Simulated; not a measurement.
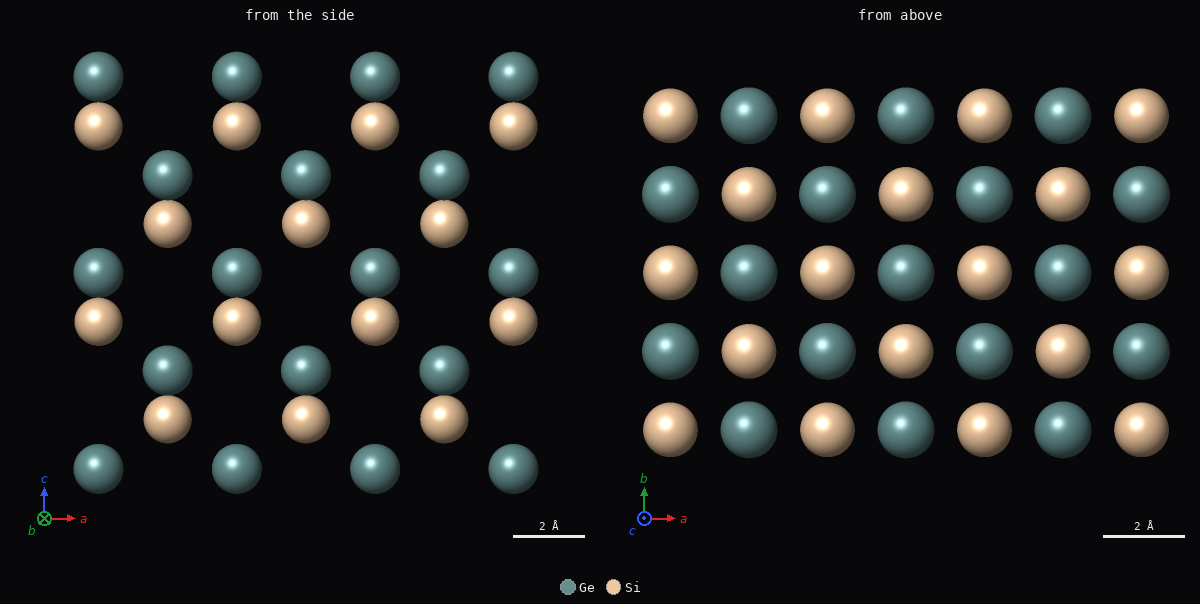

A spheres-only picture of a periodic slab, seen from the side and from above. The surface normal points up in side views; the vacuum is left out. 3×2 cells are drawn in the plane, with atoms at the edges repeated.

The cell holds 4 Si, 5 Ge. The slab was cut from bulk SiGe (F-43m).

Name the terminations.

The top face ends in Ge, the bottom face in Ge. The two faces are alike.

What is its extent along the surface normal?

About 11 Å from the lowest to the highest atom.

State the number of planes and their content from above.

Nine planes: Ge / Si / Ge / Si / Ge / Si / Ge / Si / Ge.

Along which plane was the crystal cut?

(1 0 0).

The model was built from a structure listed in the Materials Project, from which, or from its relaxed cell, a slab was cut. The atoms were relaxed in a fixed cell with DFT PBEsol, scalar-relativistic, plane waves, PAW.

Cost: the PBEsol relaxation behind this (9 atoms in its input) took 2.8 min of wall time on one thread (processor not recorded). Command: `dft run input.yaml --threads 1 --pin off --max-ram 3072MiB --backend cpu --events-out ev --progress --plain --runs-dir out`. The program was a development build.
